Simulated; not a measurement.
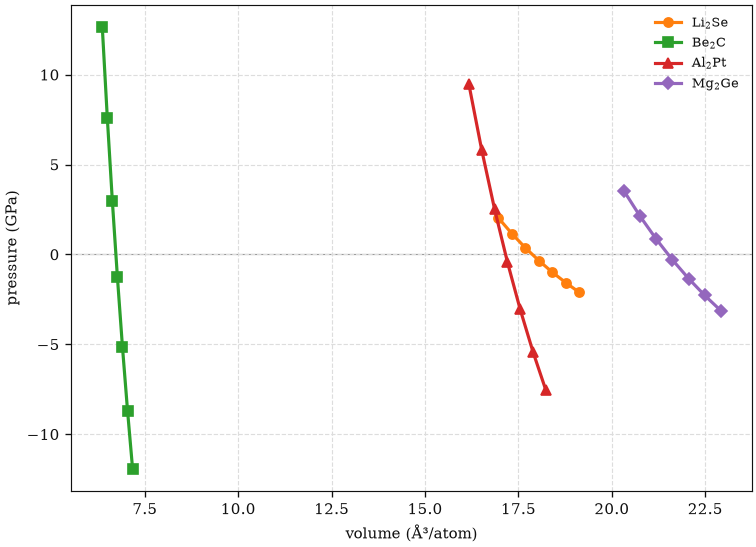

The picture above shows the pressure against volume, with one curve for each compound, for Al₂Pt, Be₂C, Li₂Se and Mg₂Ge (all in space group Fm-3m (No. 225)).

Method: plane-wave DFT, no spin polarisation; energies at scaled volumes of the given cell, shape and fractions fixed, counted from the fit's minimum, third-order Birch-Murnaghan fit. Level: r2SCAN.

occupations Fermi–Dirac; smearing width 0.05 eV; potentials built-in PAW; wave cutoff 500 eV; density cutoff 2000 eV.

Settings that differ: Li2Se: k mesh 8×8×8; Be2C: k mesh 11×11×11; Al2Pt: k mesh 8×8×8; Mg2Ge: k mesh 7×7×7.

Question: Order the curves by fitted equilibrium volume, smallest first.

Answer: Be₂C 6.723, Al₂Pt 17.152, Li₂Se 17.867, Mg₂Ge 21.502 Å³/atom.

Question: Order the curves by fitted bulk modulus, smallest first.

Answer: Li₂Se 35.3, Mg₂Ge 55.9, Al₂Pt 141.5, Be₂C 206.9 GPa.

Note: spin-orbit coupling left out, heavy elements (Al2Pt).

The computed values:

Li₂Se:
```csv
volume (Å³/atom),pressure (GPa)
16.96,2.03
17.32,1.16
17.68,0.37
18.05,-0.34
18.41,-0.99
18.77,-1.57
19.13,-2.11
```

Be₂C:
```csv
volume (Å³/atom),pressure (GPa)
6.3593,12.67
6.4946,7.59
6.6299,2.95
6.7652,-1.28
6.9005,-5.16
7.0358,-8.69
7.1711,-11.93
```

Al₂Pt:
```csv
volume (Å³/atom),pressure (GPa)
16.17,9.49
16.51,5.83
16.86,2.54
17.20,-0.41
17.55,-3.06
17.89,-5.43
18.23,-7.56
```

Mg₂Ge:
```csv
volume (Å³/atom),pressure (GPa)
20.32,3.53
20.76,2.12
21.19,0.85
21.62,-0.30
22.05,-1.34
22.49,-2.28
22.92,-3.13
```

Cost: 4 timed runs behind this (r2SCAN equation of state; inputs of 3 atoms) took 8.3 to 38 s of wall time each, on 2 threads of Arm Neoverse N1 or Arm Neoverse V1. The hosts were shared, so the times are rough. The program was a development build.
